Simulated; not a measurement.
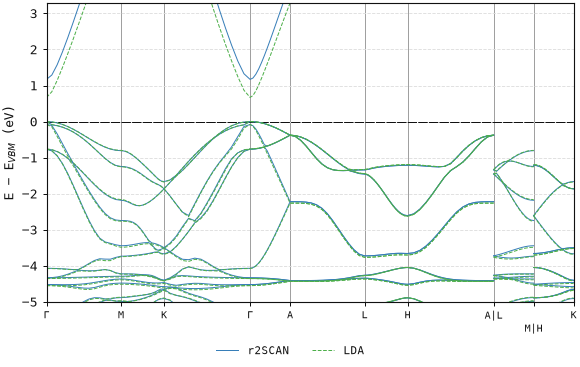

Band structures of ZnO, space group P6_3mc (No. 186), 4 atoms in the cell, by two methods on the same cell. Each is counted from its own valence-band top.

How do the methods compare?

r2SCAN gives a gap of 1.17 eV along the path and LDA gives a gap of 0.67 eV along the path. Over the top 3 filled bands the two differ by 0.01 eV on average.

Settings. r2SCAN: DFT r2SCAN, scalar-relativistic, plane waves, PAW, no spin polarisation, 12×12×6 k mesh, 500 eV cutoff, Gaussian smearing of 0.02 eV. LDA: DFT LDA, scalar-relativistic, plane waves, PAW, no spin polarisation, 12×12×6 k mesh, 420 eV cutoff, Gaussian smearing of 0.02 eV.

Run times: of two timed runs behind this (inputs of 4 atoms), the shorter took 82 s of wall time and the longer 2 min, on one thread of Arm Neoverse V1. The hosts were shared, so the times are rough. The program was a development build.
